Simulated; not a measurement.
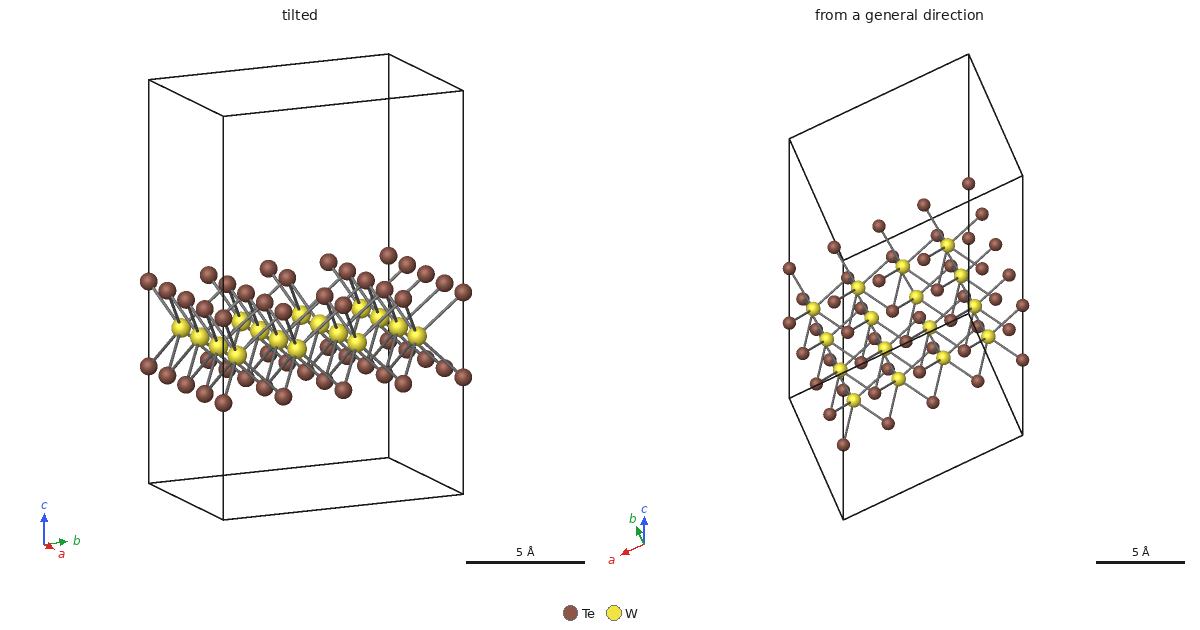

The figure gives a ball-and-stick picture of the atoms, viewed slightly off an axis and from a general direction. One supercell is framed, with atoms on its boundary repeated. The host is Te₂W, in a cell of 48 sites, and the cell is neutral.

What defect is present?

Answer. A tellurium vacancy. Around the empty site lie three W at about 2.7 Å.

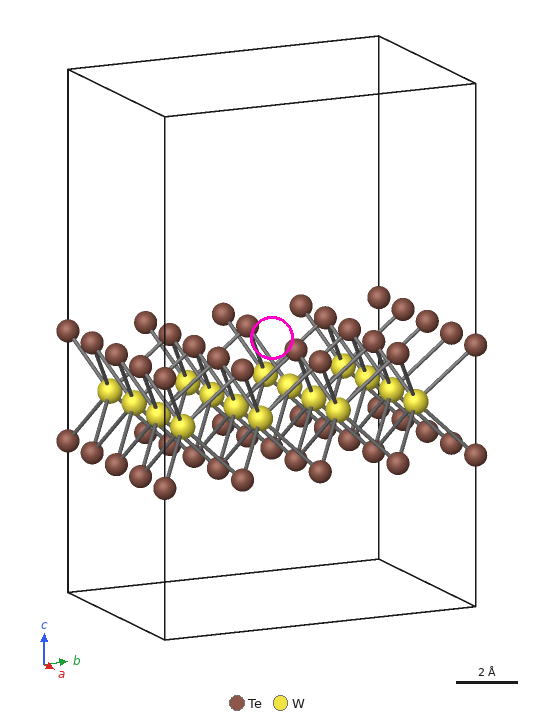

The same cell with a ring at the defect's site.

It goes back to a structure listed in the Materials Project, repeated into a supercell with a point defect put in. Earlier steps of the study, as a rule a relaxation of our own, may have changed the cell and positions, so they can lie some per cent off the listed ones. It was set up as input for a calculation with the program.

Cost: the PBE+D3(BJ) relaxation behind this (47 atoms in its input) was stopped at its time limit after 25 min of wall time on 4 threads of Intel Xeon at 2.7 GHz, with a peak memory of 9.1 GiB. The machine was shared with other jobs. The program was a development build.
